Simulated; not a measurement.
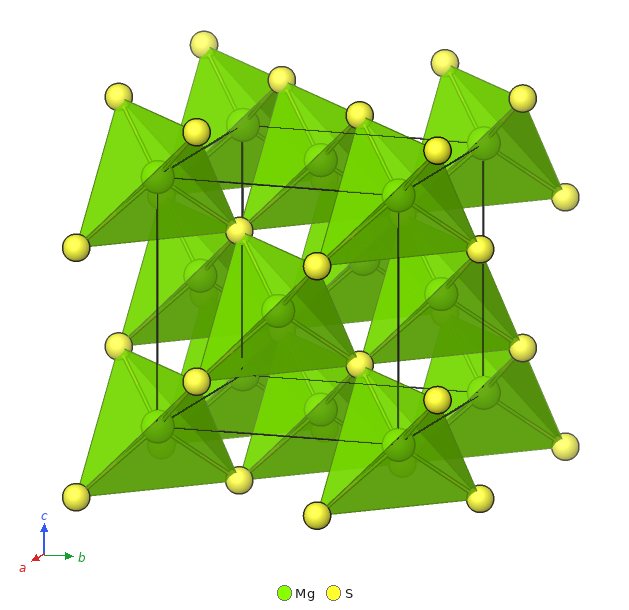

The crystal in a polyhedral representation, seen slightly off an axis. One conventional unit cell is framed, with atoms on its boundary repeated. A few atoms beyond the faces are included.

MgS, zinc blende (sphalerite type), space group F-43m (No. 216), a = 5.662 Å, b = 5.662 Å, c = 5.662 Å, α = 90.00°, β = 90.00°, γ = 90.00°. Starting structure: a structure listed in the Materials Project. Earlier steps of the study may have refined or changed the cell and positions. The program was used for an electronic-structure calculation on it.

This one geometry was computed with an electronic-structure code (DFT, plane waves, PAW) at six levels of theory: PBE, dielectric-dependent PBE0 (fraction 1/eps_inf of PBE), LC-wPBE, HSE06, r2SCAN and LDA. It was relaxed beforehand with r2SCAN.

Question: Which level gives the highest pressure at this volume, and what does that say about its equilibrium volume?

Answer: Highest: PBE (1.1 GPa), which points to the largest equilibrium volume. Lowest, with the smallest volume: LDA (-2.1 GPa). Levels within 0.5 GPa of each other can't be told apart.

Question: How does the band gap change with the level of theory?

Answer: LDA: a gap of 3.18 eV, direct; PBE: a gap of 3.47 eV, direct; r2SCAN: a gap of 4.14 eV, direct; HSE06: a gap of 4.53 eV, direct; dielectric-dependent PBE0 (fraction 1/eps_inf of PBE): a gap of 5.19 eV, direct; LC-wPBE: a gap of 9.52 eV, direct.

Question: Collect the results in a table.

Answer:
| level | cutoff (eV) | k-mesh of the run's cell | gap (eV) | pressure (GPa) |
| --- | --- | --- | --- | --- |
| PBE | 420 | 8×8×8 | 3.47 | 1.1 |
| dielectric-dependent PBE0 (fraction 1/eps_inf of PBE) | 420 | 6×6×6 | 5.19 | 0.0 |
| LC-wPBE | 420 | 6×6×6 | 9.52 | -1.1 |
| HSE06 | 420 | 6×6×6 | 4.53 | 0.0 |
| r2SCAN | 500 | 8×8×8 | 4.14 | 0.0 |
| LDA | 420 | 8×8×8 | 3.18 | -2.1 |

Gaps are taken on the k-mesh, the band path or extra points of each run.

Run times: 6 timed runs behind this (inputs of 2 atoms) took 0.87 to 28 s of wall time each (median 8.7 s), on 2 threads of Arm Neoverse V2. Of these: LDA single point, 0.87 s; PBE band structure, 1.3 s; r2SCAN single point, 2.2 s; LC-wPBE single point, 15 s; HSE06 single point, 24 s. Launch command: `dft run input.yaml --threads 2 --pin off --max-ram 2211MiB --backend cpu --events-out ev --progress --plain --runs-dir out`. The times give a sense of scale, and aren't a controlled comparison. The hosts were shared with other jobs. The program was a development build.
